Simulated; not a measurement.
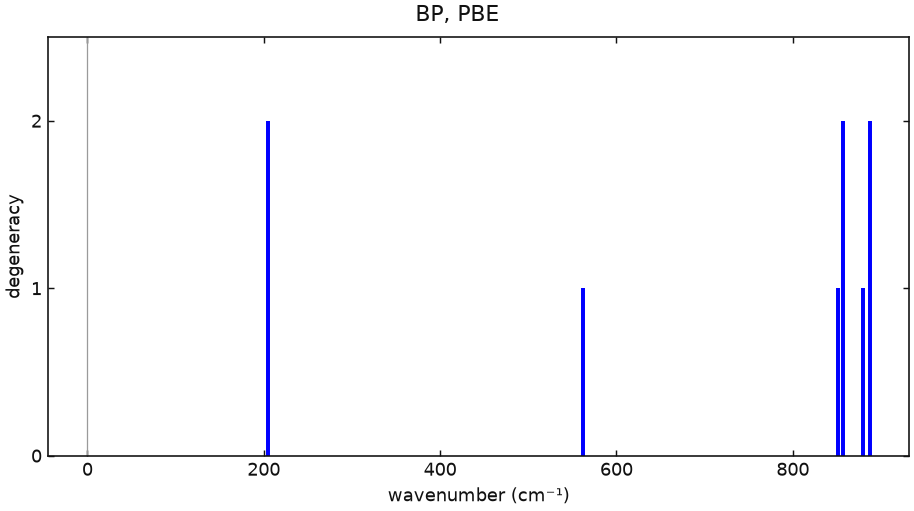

Method: harmonic phonon frequencies at the zone centre with atoms at rest in the given cell, without the long-range term of polar modes, the three translations left out, imaginary frequencies are negative; plane waves with PAW datasets, Γ-centred k mesh. Level: PBE, no spin polarisation.

- wave cutoff: 420 eV
- k mesh: 12×12×8
- occupations: fixed
- pressure: 22 GPa
- phonon method: linear response

Starting cell:
```xyz
4
Lattice="3.0829 0.0000 0.0000 -1.5415 2.6699 0.0000 0.0000 0.0000 5.1199" Properties=species:S:1:pos:R:3 pbc="T T T"
B     1.5415    0.8900    2.5638
B     0.0000    1.7799    0.0039
P     1.5415    0.8900    4.4760
P     0.0000    1.7799    1.9161
```

Caption: Zone-centre optical phonon frequencies (the three acoustic modes are left out) for BP, space group P6_3mc (No. 186).

No frequency is imaginary, so the structure is stable to these displacements (zone-boundary modes weren't tested here). The highest mode lies at 887.7 cm⁻¹ (without the field of polar modes). The optical modes lie at 205.2 (×2), 562.1, 850.8, 856.9 (×2), 879.9, 887.7 (×2) cm⁻¹.

Note: a crossing between the sampled k points may be missed; gap may have closed between mesh points.

Run time: the PBE phonon run behind this took 71 s (wall time) on one thread of AMD EPYC 9R45 (Zen 5), with a peak memory of 1 GiB. Launch command: `dft run input.yaml --threads 1 --pin off --max-ram 3072MiB --backend cpu --events-out ev --progress --plain --runs-dir out`. The host was shared, so the time is rough. The program was a development build.
